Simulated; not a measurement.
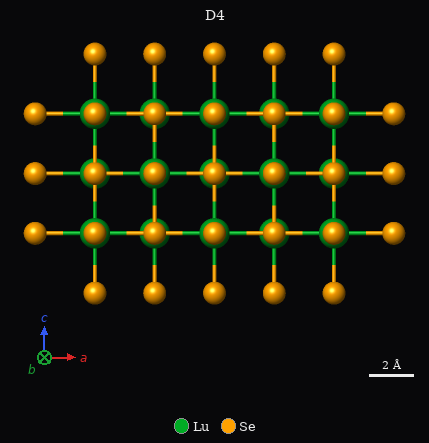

A crystal of LuSe (set up in Fm-3m), relaxed (cell and atoms) with several dispersion corrections. The picture shows the result with D4. A ball-and-stick model of the conventional cell (4 times the calculation's cell), repeated 2 × 1 × 1 with one cell outlined, seen along the b axis. Lengths and directions refer to the drawn axes.

Computed with an electronic-structure code: PBEsol, built-in PAW. Settings: plane-wave cutoff 420 eV; k-point mesh 8 × 8 × 8; occupations fermi-dirac; smearing width 0.05 eV; no spin polarisation; cell and atoms relaxed; force threshold 0.01 eV/Å.

```csv
dispersion correction,volume (Å³/atom),a (Å)
D4,21.072,5.524
D3(BJ)-ATM,20.748,5.496
D3(BJ),20.645,5.487
none,?,?
```

### One row is withheld. What does the calculation give there?

With none the volume is the largest of the series, above D4 (21.072). The calculation gives 21.419 Å³/atom (a = 5.554 Å). In order of volume: D3(BJ) < D3(BJ)-ATM < D4 < none; the spread is 3.7 %.

Each member starts from this one structure; whether another phase lies lower wasn't checked.

Cost: 4 timed runs behind this (inputs of 2 atoms) took 6.3 to 8.5 s of wall time each, on 2 threads of Arm Neoverse V1. For example: PBEsol cell relaxation, 6.3 s; PBEsol+D3(BJ) cell relaxation, 8 s; PBEsol+D4 cell relaxation, 8.5 s. Each time covers all that its run computed. The hosts were shared, so the times are rough. The program was a development build.
